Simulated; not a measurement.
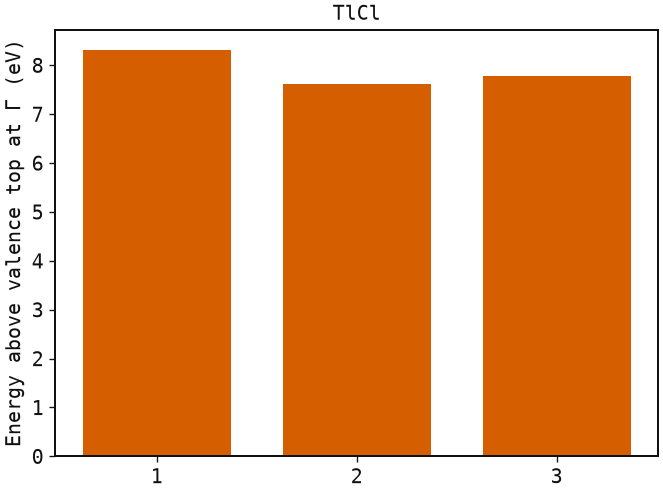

Lowest conduction level at Γ, counted from the valence-band top at X, by several methods on one cell of CsCl-type TlCl, space group Pm-3m (No. 221), 2 atoms in the cell; cubic a = 3.834 Å. All runs are without spin-orbit coupling and carry no moments. The smallest gap lies off these points.

Which column is which method? They are r2SCAN, PBEsol and PBE.

1 is r2SCAN; 2 is PBEsol; 3 is PBE.

| method | program | Γ (eV) |
| --- | --- | --- |
| PBEsol | LAPW | 7.62 |
| PBE | LAPW | 7.79 |
| r2SCAN | LAPW | 8.31 |

Settings. PBEsol: all-electron LAPW, 8×8×8 k mesh, Fermi-Dirac smearing of 0.02 eV. PBE: all-electron LAPW, 8×8×8 k mesh, Fermi-Dirac smearing of 0.02 eV. r2SCAN: all-electron LAPW, 8×8×8 k mesh, Fermi-Dirac smearing of 0.02 eV.

These are three of the 4 methods that were run on this cell. Spin-orbit coupling is left out, which matters for Tl. Over all k points computed the smallest gap is 1.93 eV in PBEsol, 2.08 eV in PBE and 2.50 eV in r2SCAN, from the valence top at X to the conduction bottom at X.

Cost: 3 timed runs behind this (inputs of 2 atoms) took 7 to 8.7 s of wall time each, on one thread (processor not recorded). The program was a development build.
